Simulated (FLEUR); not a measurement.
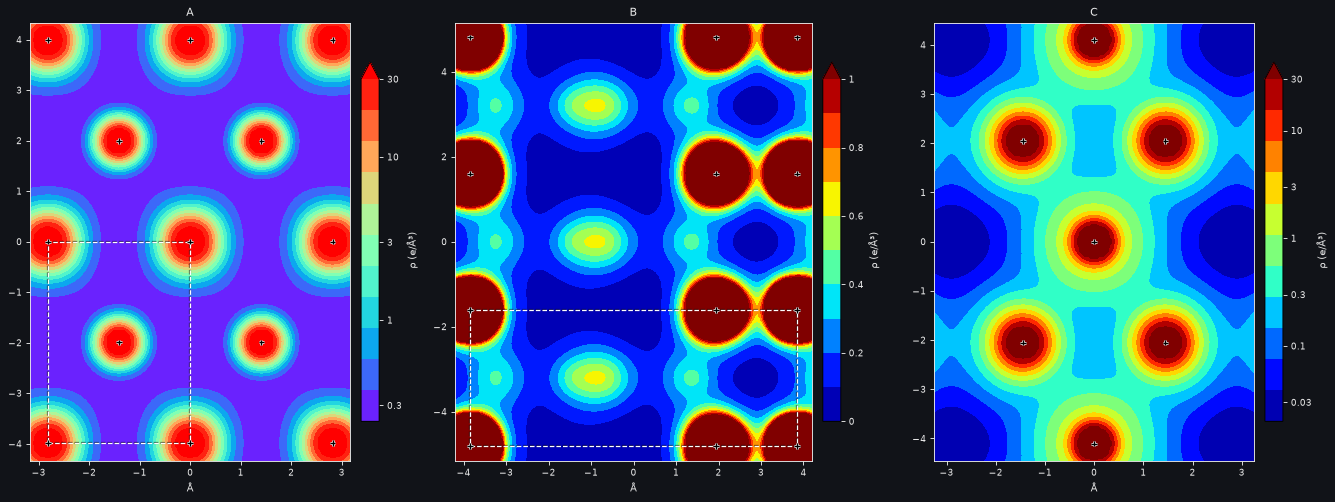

The electron density of 3 systems, each on a plane through atoms (crosses mark nuclei in the plane).

Computed with FLEUR, Kohn-Sham DFT of a periodic cell, PBE, all-electron.

System 1: CoO, the (11̄0) plane of the conventional cell. Space group R3m; a cell that goes back to a database of computed crystals (as listed there, or changed since), not necessarily the ambient phase; spin-polarised.

```
Co O
1.0
     3.20444    0.00000    0.00000
    -1.60222    2.77513    0.00000
     0.00000    0.00000    7.69941
Co O
3 3
Direct
  0.66667 0.33333 0.33231
  0.33333 0.66667 0.66564
  0.00000 0.00000 0.99898
  0.66667 0.33333 0.08435
  0.33333 0.66667 0.41769
  0.00000 0.00000 0.75102
```

System 2: AlCo, the (11̄0) plane of the conventional cell. Space group Pm-3m; a cell that goes back to a database of computed crystals (as listed there, or changed since), not necessarily the ambient phase; spin-polarised.

```
Co Al
1.0
     2.81940    0.00000    0.00000
     0.00000    2.81940    0.00000
     0.00000    0.00000    2.81940
Co Al
1 1
Direct
  0.50000 0.50000 0.50000
  0.00000 0.00000 0.00000
```

System 3: Cu2Se, the (110) plane of the conventional cell. Space group Fm-3m; a cell that goes back to a database of computed crystals (as listed there, or changed since), not necessarily the ambient phase.

```
CELL_PARAMETERS angstrom
5.80202 0.00000 0.00000
0.00000 5.80202 0.00000
0.00000 0.00000 5.80202
ATOMIC_POSITIONS crystal
Se 0.00000 0.00000 0.00000
Se 0.50000 0.50000 0.00000
Se 0.50000 0.00000 0.50000
Se 0.00000 0.50000 0.50000
Cu 0.25000 0.25000 0.25000
Cu 0.75000 0.75000 0.25000
Cu 0.75000 0.25000 0.75000
Cu 0.25000 0.75000 0.75000
Cu 0.75000 0.25000 0.25000
Cu 0.25000 0.75000 0.25000
Cu 0.25000 0.25000 0.75000
Cu 0.75000 0.75000 0.75000
```

Q: Which map belongs to which system?

A: Panel A is system 2, AlCo: the plane holds Co and Al. Al–Co (2.44 Å): ρ at the midpoint is about 0.33 e/Å³, with its minimum of 0.29 e/Å³ about 0.9 Å from Al. Panel B is system 1, CoO: the plane holds Co and O. Co–O (1.91 Å): ρ at the midpoint is about 0.7 e/Å³. Panel C is system 3, Cu2Se: the plane holds Se and Cu. Cu–Se (2.51 Å): ρ is about 0.38 e/Å³ halfway.

Cost: 3 timed runs behind this (PBE single point; inputs of 2 to 3 atoms) needed 1.9 to 12 min of wall time each, on one thread of Arm Neoverse N1 or Arm Neoverse V1. Launch command: `inpgen -f crystal.txt -profile fastHighL; fleur_MPI`. The hosts were shared with other jobs.
